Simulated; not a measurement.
# AgPt3: 6 runs along one coordinate

System: AgPt3 (P4/mmm, 4 atoms in the cell).
Method: DFT r2SCAN, scalar-relativistic, plane waves, PAW, no spin polarisation.

The 6 runs differ only in the geometry, by a strain of the cell at fixed fractional positions. Against run 3, the strain is εzz = η. The structure derives from an entry of the Crystallography Open Database.

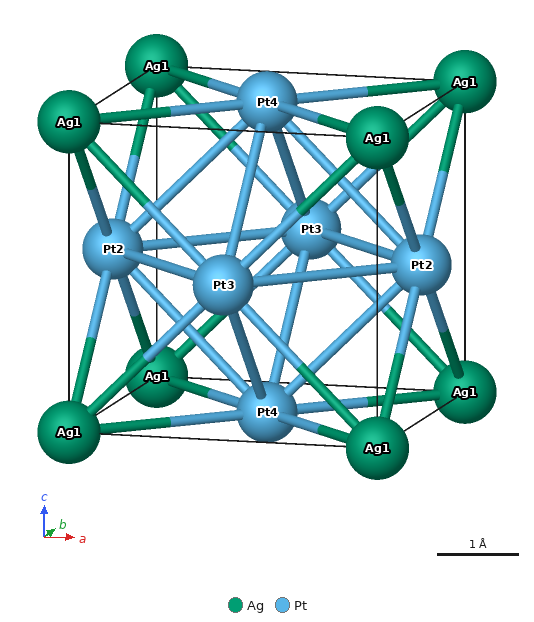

Figure 1. The structure of run 3 (ball-and-stick view of the cell of the calculation, seen slightly off an axis; atoms are numbered from 1 in the order of the input). An atom can appear more than once, as a periodic image.

## Input of run 3
```yaml
crystal:
  lattice:
    - [3.9687169685, 0.0, 0.0]
    - [0.0, 3.9687169685, 0.0]
    - [0.0, 0.0, 3.9091862139]
  atoms:
    - { symbol: Ag, position: [0.0, 0.0, 0.0] }
    - { symbol: Pt, position: [0.0, 0.5, 0.5] }
    - { symbol: Pt, position: [0.5, 0.0, 0.5] }
    - { symbol: Pt, position: [0.5, 0.5, 0.0] }
basis:
  ecutwfc: 500
kpoints:
  mp_grid: { grid: [14, 14, 14] }
hamiltonian:
  xc: r2scan
scf:
  occupations: { method: gaussian, width: 0.1 }
output:
  forces: true
  stress: true
  eigenvalues: true
```

Command:
```bash
dft run input.yaml --threads 1 --pin off --max-ram 2560MiB --backend cpu --events-out ev --progress --plain --runs-dir out
```

Lattice vectors (Å) and fractional positions of run 3:
```
   3.968717    0.000000    0.000000
   0.000000    3.968717    0.000000
   0.000000    0.000000    3.909186
Ag  0.000000  0.000000  0.000000
Pt  0.000000  0.500000  0.500000
Pt  0.500000  0.000000  0.500000
Pt  0.500000  0.500000  0.000000
```

Run 4 differs from it as follows:
```diff
-    - [0.0, 0.0, 3.9091862139]
+    - [0.0, 0.0, 3.9687169685]
```

## Results, with one run withheld

| run | strain parameter η (%) | free energy per atom, from the lowest run given (meV) | pressure (GPa) |
| --- | --- | --- | --- |
| 1 | −3.0457 | 26.54 | 11.64 |
| 2 | −1.5228 | 9.58 | 7.30 |
| 3 | 0.0000 | 0.00 | 3.39 |
| 4 | 1.5228 | ? | ? |
| 5 | 4.5685 | 8.68 | −6.05 |
| 6 | 6.0914 | 22.22 | −8.55 |

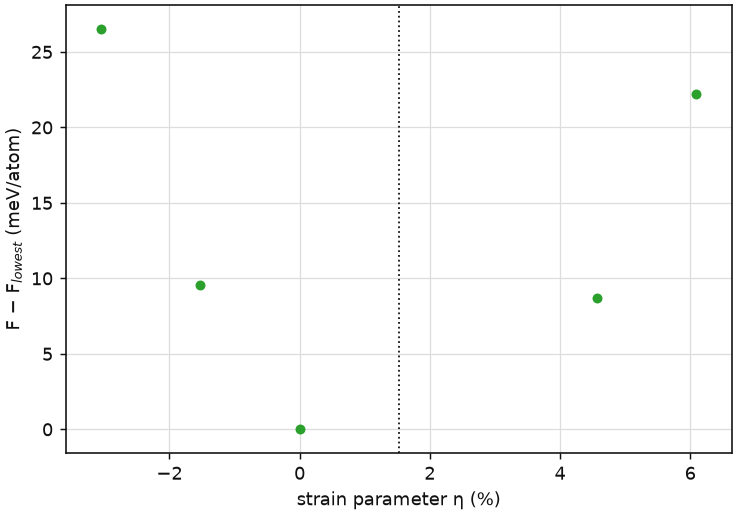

Figure 2. Free energy per atom of the runs given; the dotted line marks run 4.

Estimate the energy of run 4 from the others.

A cubic polynomial in the coordinate, fitted to the 5 runs given, misses them by at most 0.04 meV per atom. With x = η − 1.2183, it reads F = −2.9237 − 0.70286 x + 1.3373 x² − 0.027601 x³ (meV per atom). At run 4 it gives −3.01 meV per atom, and the run itself gives −2.94. The fit has its minimum at η = 1.4833 %.

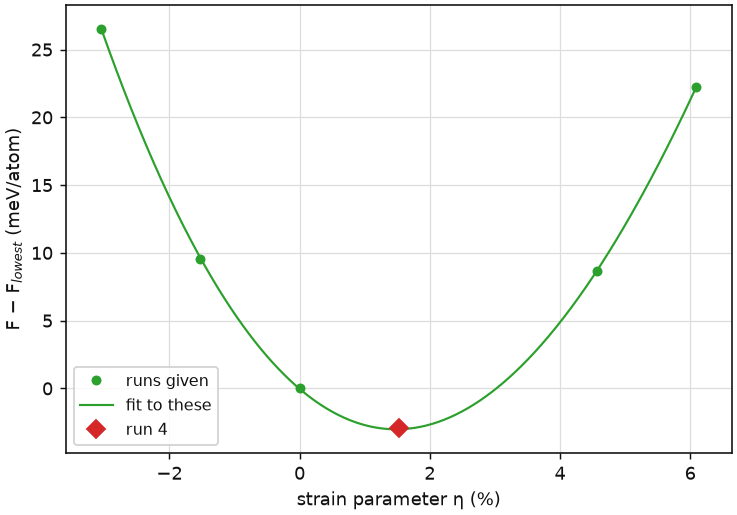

Figure 3. The fit and the withheld run.

## Output, shortened to warnings, some set-up lines, iterations and results (run 4)
```
Basis set: ecut = 500 eV, 1575 PW (Γ), exchange–correlation on 120×120×120 points (64 copies of the dense FFT grid, shifted against one another)
Symmetry: 48 space group operations
k-points: 120 of 2744
Initial density: superposition of atomic densities (neutral atoms: chi_scale 0, normalization atom), corrected by the library's trained network
[...]
SCF iter   1: F=—  HF=-45214.294337 eV  |F-HF|=—  |Δ(HF+E_count)|=         —  Δρ=1.56e-2  dr2=1.44e-1  dr2_τ=4.04e-2  ethr=1.77e-3  ⟨swp⟩=5.9  Hψ=17870  notcnv=0  defer=25
SCF iter   2: F=—  HF=-45214.293527 eV  |F-HF|=—  |Δ(HF+E_count)|=   8.10e-4  Δρ=6.81e-3  dr2=2.31e-2  dr2_τ=4.08e-3  ethr=1.97e-4  ⟨swp⟩=2.0  Hψ=7971  notcnv=0  defer=182
SCF iter   3: F=—  HF=-45214.295010 eV  |F-HF|=—  |Δ(HF+E_count)|=   1.48e-3  Δρ=2.22e-3  dr2=2.19e-3  dr2_τ=1.26e-4  ethr=3.16e-5  ⟨swp⟩=2.0  Hψ=6932  notcnv=0  defer=182
SCF iter   4: F=—  HF=-45214.295780 eV  |F-HF|=—  |Δ(HF+E_count)|=   7.70e-4  Δρ=5.33e-4  dr2=1.26e-4  dr2_τ=1.51e-5  ethr=2.99e-6  ⟨swp⟩=2.0  Hψ=7253  notcnv=0  defer=182
SCF iter   5: F=—  HF=-45214.295865 eV  |F-HF|=—  |Δ(HF+E_count)|=   8.55e-5  Δρ=2.10e-4  dr2=3.30e-5  dr2_τ=1.62e-6  ethr=1.73e-7  ⟨swp⟩=2.0  Hψ=8847  notcnv=0  defer=182
SCF iter   6: F=—  HF=-45214.295884 eV  |F-HF|=—  |Δ(HF+E_count)|=   1.88e-5  Δρ=9.27e-5  dr2=3.57e-6  dr2_τ=3.66e-7  ethr=4.52e-8  ⟨swp⟩=2.0  Hψ=7485  notcnv=0  defer=182
SCF iter   7: F=—  HF=-45214.295884 eV  |F-HF|=—  |Δ(HF+E_count)|=   1.45e-7  Δρ=2.06e-5  dr2=2.82e-7  dr2_τ=1.73e-8  ethr=4.88e-9  ⟨swp⟩=2.0  Hψ=8968  notcnv=0  defer=182
SCF iter   8: F=-45214.295884 eV  HF=-45214.295884 eV  |F-HF|=5.09e-9  |Δ(HF+E_count)|=   9.94e-8  Δρ=6.65e-6  dr2=2.93e-8  dr2_τ=8.85e-10  ethr=1.37e-10  ⟨swp⟩=8.3  Hψ=20192 …
SCF 1 converged in 8 iterations: F = -45214.295884 eV  dr2 = 2.93e-8
SCF converged after 8 iterations
Free energy (F): -45214.295884 eV
Harris-Foulkes:  -45214.295884 eV  (|F-HF|=5.09e-9)
Internal energy: -45214.276770 eV  (E = F + TS)
E sigma→0 (E₀):  -45214.286327 eV
Entropy (-TS):   -0.019115 eV (-4.779 meV/atom)
Fermi energy:    21.098122 eV
--- Per-component energies (eV) ---
  E_band       = -704.172411
  E_kinetic    = 2442.582268
  E_local      = -6614.570155  (includes V_loc(G=0)·N_el)
  E_nonlocal   = 688.477153
  E_hartree    = 2645.903343
  E_xc         = -929.138112
  E_vxc        = -1275.721821  (∫ρ·V_xc dr)
  E_paw        = -32362.139592  (= ΣΔE_a)
  E_vpaw       = -1320.271546  (= ΣTr[D̂ρ^β])
  E_aug_tail   = 0.000558  (compensation charges beyond the density's cutoff)
  E_vtau       = 83.515041  (kinetic-family band-sum trace: ∫τ·v_τ [+ j·A + Jᵃ·Aᵃ] dr)
  E_ewald      = -11084.188438
  E_core_change = -1.203794  (= ΣΔE_core)
  E_smearing   = -0.019115  (= −TS)
  E_closure    = 0.000000  (closes the sum)
  Σ components = -45214.295884   (vs F -45214.295884, Δ=0.00e0)
--- Forces (eV/Å), atoms counted from 1 ---
  atom   1  Ag    -0.00000000    -0.00000000     0.00000000
  atom   2  Pt     0.00000000     0.00000000     0.00000000
  atom   3  Pt     0.00000000    -0.00000000     0.00000000
  atom   4  Pt     0.00000000     0.00000000     0.00000000
  max |Σ_I F_I| component: 2.39e-28 eV/Å
--- Stress (GPa, compression-positive) ---
       -0.113399       0.000000       0.000000
        0.000000      -0.113399       0.000000
        0.000000       0.000000      -0.113399
  P = ⅓ Tr σ = -0.1134 GPa (-1.134 kbar)
```

Notes: Spin–orbit coupling is left out, which matters for Pt.

Time and hardware: 6 timed runs behind this (r2SCAN single point; inputs of 4 atoms) needed 19 to 63 s of wall time each (median 41 s), on one thread of virtual AMD Turin (Zen 5). The hosts were shared, so the times are rough. The program was a development build.
